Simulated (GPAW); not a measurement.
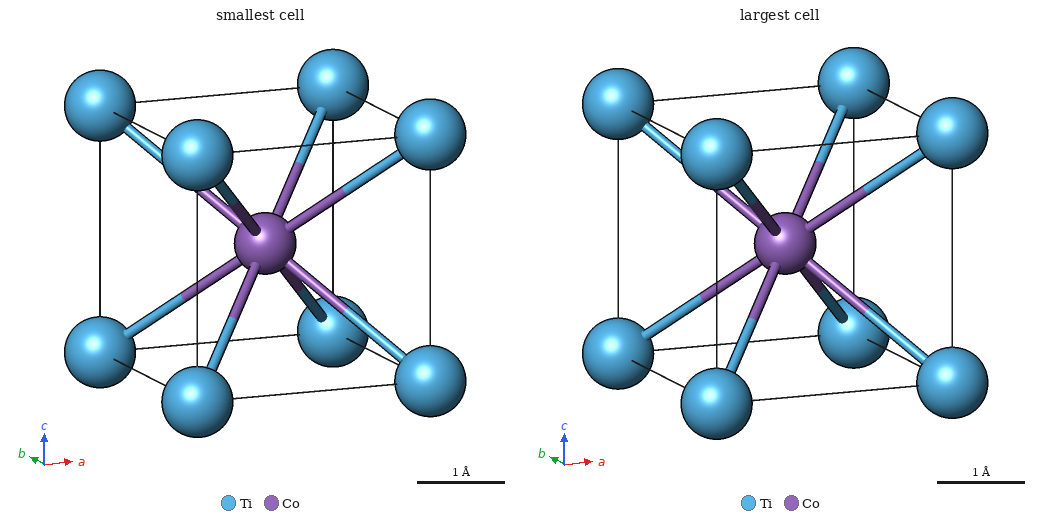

TiCo, caesium chloride (CsCl, B2) type, space group Pm-3m (No. 221), relaxed (cell and atoms, zero pressure) with five choices of dispersion term on top of PBEsol; the smallest and the largest of the relaxed conventional cells are drawn to one scale (sticks follow a distance rule). The start was a structure listed in the Materials Project. It needn't be the stable form of this composition.

Alike in all runs: GPAW 26.7.0; functional PBEsol; potentials PAW data sets generated in the run's folder for this functional; cutoff 600 eV; k mesh 9 × 9 × 9 on the run's cell of 2 atoms; occupations fermi-dirac, width 0.05 eV; collinear spin, ferromagnetic start; no spin-orbit coupling. All runs are metallic.

| level | volume (Å³/atom) | a (Å) | moment (μB/atom) |
| --- | --- | --- | --- |
| D3(BJ) | 12.23 | 2.903 | 0.27 |
| none | 12.67 | 2.937 | 0.30 |
| D4 | 12.53 | 2.926 | 0.29 |
| D3 | 12.30 | 2.909 | 0.28 |
| D3(BJ)-ATM | ? | ? | ? |

Question: Fill in the row of D3(BJ)-ATM.

Answer: Volume 12.32 Å³/atom; a 2.910 Å; moment 0.28 μB/atom. That is between D3 and D4 in volume.

Question: Order the levels by the relaxed volume, smallest first.

Answer: D3(BJ) (12.23 Å³/atom), D3 (12.30 Å³/atom), D3(BJ)-ATM (12.32 Å³/atom), D4 (12.53 Å³/atom), none (12.67 Å³/atom). Rows within a few tenths of a per cent can't be told apart.

Caveat: each step starts from the last one's moments, so a moment once lost doesn't come back; the grids may change between steps; pairwise dispersion terms can overbind metals strongly.

Time and hardware: 5 timed runs behind this (inputs of 2 atoms) took 6.8 to 7.6 min of wall time each (median 7 min), on one thread of Intel Xeon at 2.5 GHz (Skylake/Cascade Lake). Among them: PBEsol+D4 cell relaxation, 6.9 min; PBEsol+D3(BJ) cell relaxation, 7 min; PBEsol+D3 cell relaxation, 7.2 min; PBEsol cell relaxation, 7.6 min. The times give a sense of scale, and aren't a controlled comparison. The hosts were shared with other jobs.
